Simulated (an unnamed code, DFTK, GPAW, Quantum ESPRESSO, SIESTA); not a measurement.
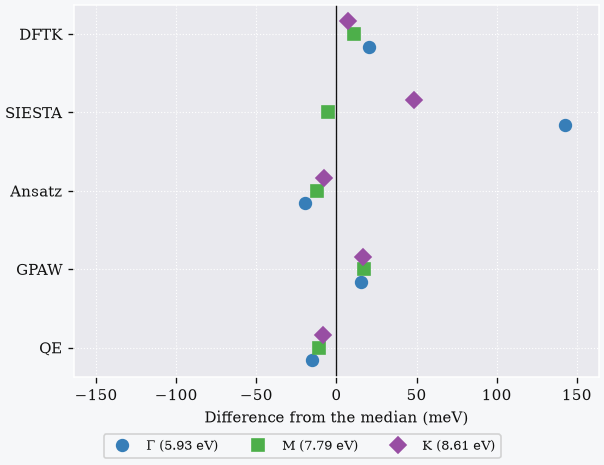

Direct gap at each named k point, for SiO2, space group P6_222 (No. 180), 9 atoms in the cell; a = 5.061 Å, c = 5.541 Å (hexagonal axes). Five programs ran PBE (no spin polarisation, no spin-orbit coupling) on the same cell and 6×6×5 k mesh. The plot shows each result less the median of the plane-wave runs, which the legend gives. The cell is at 5 GPa in the unnamed code. The smallest gap over all k points computed is less than these values: 5.71 eV in the unnamed code, from the valence top at (0, 0, 0.4) in reduced coordinates to the conduction bottom at Γ.

Q: What spread should one expect between these programs?

A: The plane-wave programs (unnamed code, Quantum ESPRESSO, GPAW and DFTK) agree within 41 meV at these points. SIESTA departs by up to +143 meV (at Γ).

| program | kind | valence electrons | Γ (eV) | M (eV) | K (eV) |
| --- | --- | --- | --- | --- | --- |
| Quantum ESPRESSO | plane waves | 48 | 5.915 | 7.784 | 8.598 |
| GPAW | plane waves | 48 | 5.946 | 7.812 | 8.623 |
| unnamed code | plane waves | 48 | 5.911 | 7.783 | 8.599 |
| SIESTA | local basis | 48 | 6.073 | 7.790 | 8.655 |
| DFTK | plane waves | 48 | 5.951 | 7.806 | 8.614 |

Settings. SSSP 1.3 efficiency PBE, 748 eV cutoff, Fermi-Dirac smearing of 0.05 eV (Quantum ESPRESSO). GPAW PAW data sets (gpaw-data 1.2.1), 800 eV cutoff, Fermi-Dirac smearing of 0.05 eV (GPAW). Unnamed-code PAW, 420 eV cutoff, Fermi-Dirac smearing of 0.05 eV (unnamed code). PseudoDojo 0.4 standard (PBE files), DZP (energy shift 0.003 Ry) basis, Fermi-Dirac smearing of 0.05 eV (SIESTA). dojo.nc.sr.pbe.v0_4_1.standard.upf (PBE), 1143 eV cutoff, Fermi-Dirac smearing of 0.05 eV (DFTK 0.8.2).

LDA, GGA and most meta-GGA functionals understate gaps. The usual form of SiO2 is α-quartz. SIESTA: the basis of atomic orbitals isn't converged, which shifts gaps and empty levels.

Wall-clock times with 9 atoms in the input: PBE single point in the unnamed code, 3.4 s on 4 threads. Each time covers all that its run computed. The hosts were shared, so the times are rough. The unnamed code was a development build. The version of Quantum ESPRESSO was 7.5.
